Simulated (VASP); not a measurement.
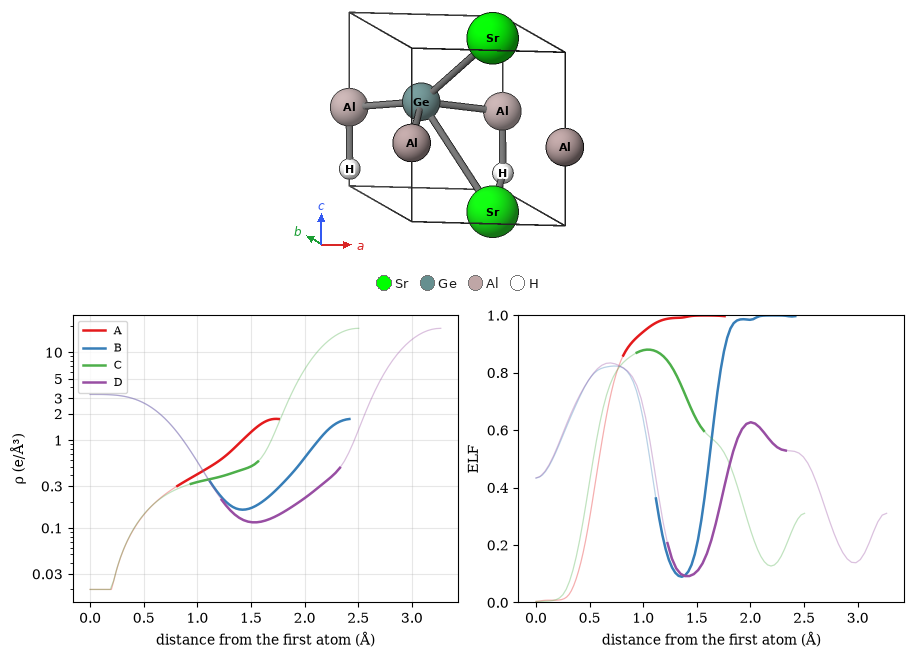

SrAlGeH. Valence charge density (pseudo) and ELF along straight lines between neighbouring atoms. Thin, pale parts lie inside the atomic spheres. The structure is drawn too.

Space group P1; a structure from a database of computed crystals, not necessarily the ambient phase; changed on purpose from its base cell (atoms moved at random by about 0.05 A).

Method: VASP, Kohn-Sham DFT of a periodic cell, PBE, VASP PAW PBE potentials, recommended.

The density is the valence pseudo-density of a PAW calculation; it isn't the true density close to the nuclei.

```
Sr Ge Al H
1.0
     2.13290   -3.69428    0.00000
     2.13290    3.69428    0.00000
     0.00000    0.00000    4.96727
Sr Ge Al H
1 1 1 1
Direct
  0.66908 0.34712 0.00140
  0.33450 0.67034 0.56116
  0.99692 0.99609 0.45422
  0.99742 0.98775 0.10030
```

Question: Which curve belongs to which contact (Al–Ge, Al–H, Sr–Ge and Sr–H)? The first atom named is at distance zero.

Answer: Curve A: Al–H (1.76 Å): ρ at the midpoint is about 0.34 e/Å³; the ELF climbs to about 1 towards the hydrogen. Curve B: Sr–H (2.42 Å): ρ is about 0.24 e/Å³ halfway; the ELF climbs to about 1 towards the hydrogen; an ionic contact to a hydride ion. Curve C: Al–Ge (2.50 Å): ρ is about 0.4 e/Å³ halfway; the ELF peaks at about 0.90 between the atoms. Curve D: Sr–Ge (3.27 Å): ρ is about 0.12 e/Å³ halfway; the ELF peaks at about 0.65 in the valence shell of Ge, 1.3 Å from its nucleus, and drops to about 0.10 between the two atoms.

Run time: the PBE single point behind this (4 atoms in its input) needed 3.2 min on one MPI rank of Intel Xeon Platinum 8488C (Sapphire Rapids). Launch command: `mpirun -np 1 vasp_std > vasp.out`. The host was shared, so the time is rough.
